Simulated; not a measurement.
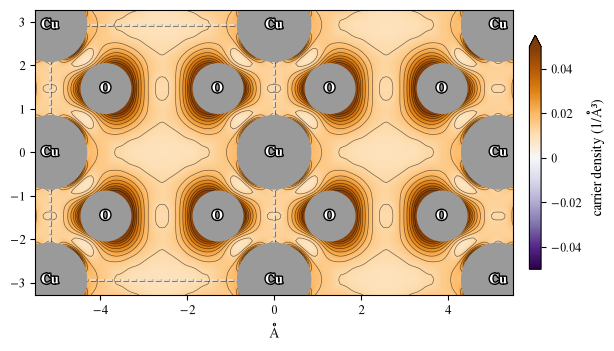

The picture shows: CuO. Where the extra electron sits when 0.2 electron is added to the 4-atom cell of the calculation (uniform compensating background, atoms fixed); the change of density for each carrier, counted positive where the carrier is: a map on the (11̄0) plane of the conventional cell, with grey discs over the atomic cores. Cores are masked to 0.9 Å (Cu) and 0.6 Å (O).

Space group Cccm; the calculation finds a residual pressure of about 3 GPa at this fixed cell. Effective Hubbard U: 4.0 eV on Cu d. The cell comes from a database of computed structures, not from a measurement.

Computed with DFT PBE+U, scalar-relativistic, plane waves, PAW.

The plotted fields are those of the smooth pseudo-waves, so they aren't physical inside the PAW spheres.

Input file:

```
crystal:
  lattice:
    - [1.990968, -2.15355, 0.0]
    - [1.990968, 2.15355, 0.0]
    - [0.0, 0.0, 5.155928]
  atoms:
    - { symbol: Cu, position: [0.0, 0.5, 0.0] }
    - { symbol: Cu, position: [0.5, 0.0, 0.5] }
    - { symbol: O, position: [0.5, 0.5, 0.25] }
    - { symbol: O, position: [0.5, 0.5, 0.75] }
total_charge: -0.2
basis:
  ecutwfc: 420
  fft_grid_basis: typed
kpoints:
  mp_grid: { grid: [10, 10, 6] }
hamiltonian:
  xc: pbe
  hubbard: { sites: [{ species: Cu, l: d, u_eff: 4.0 }] }
scf:
  occupations: { method: gaussian, width: 0.05 }
output:
  forces: true
  stress: true
  eigenvalues: true
  bader: true
  write_density: true
  volumetric_format: npy
```

Launched as:

```sh
dft run input.yaml --threads 1 --pin off --max-ram 2560MiB --backend cpu --events-out ev --progress --plain --runs-dir out
```

The picture shows the conventional cell (a = 3.98 Å, b = 4.31 Å, c = 5.16 Å, α = 90.00°, β = 90.00°, γ = 90.00°).

Q: Where does the doped charge go?

A: Summed over atomic cells sized by the Bader volumes, the added electron divides as Cu about 55 % and O about 45 %; these cells fill 50 % (Cu) and 50 % (O) of the volume, so no element is strongly preferred.
- Over the whole cell, outside the cores, it is densest at the edge of the masked core of O.
- The counter-flow of charge adds up to under 0.1 e for each carrier.
- These are shares of the net change, screening included; the states that take the carrier can be more concentrated.

Run times: 27 s (electron) and 27 s (base cell), on 1 thread of Intel(R) Xeon(R) 6975P-C (Granite Rapids), with other jobs on the host.
